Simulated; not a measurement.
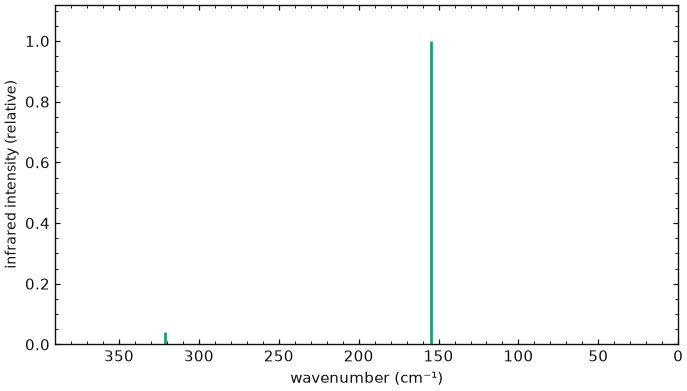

The picture above shows the infrared spectrum of the zone-centre phonons for ZrS₂, space group P-3m1 (No. 164). The spectrum is scaled to its strongest line. These are zero-field (TO) frequencies; inactive modes don't show.

Structure:
```
Zr S
1.0
     3.64567    0.00000    0.00000
    -1.82283    3.15724    0.00000
     0.00000    0.00000    5.79926
Zr S
1 2
Direct
  0.00000 0.00000 0.00000
  0.33333 0.66667 0.25148
  0.66667 0.33333 0.74852
```

Computed with an electronic-structure code: infrared-active and silent optical phonons at the zone centre of an insulator with atoms at rest in the given cell, intensity summed over the level, zero macroscopic field, imaginary frequencies are negative, field response on a mesh refined by the program; PAW. Level: PBE with D3(BJ), no spin polarisation.

- wave cutoff: 420 eV
- k mesh: 12×12×6
- occupations: fixed
- volume relative to the relaxed cell: 1.02

Which are the strongest infrared lines?

Answer. The strongest infrared line is at 154.7 cm⁻¹, and no other reaches 6 % of it.

The PBE+D3(BJ) phonon run behind this took 3.4 min of wall time on one thread of Intel Xeon Platinum 8488C (Sapphire Rapids), with a peak memory of 1.4 GiB. The host was shared with other jobs. The program was a development build.
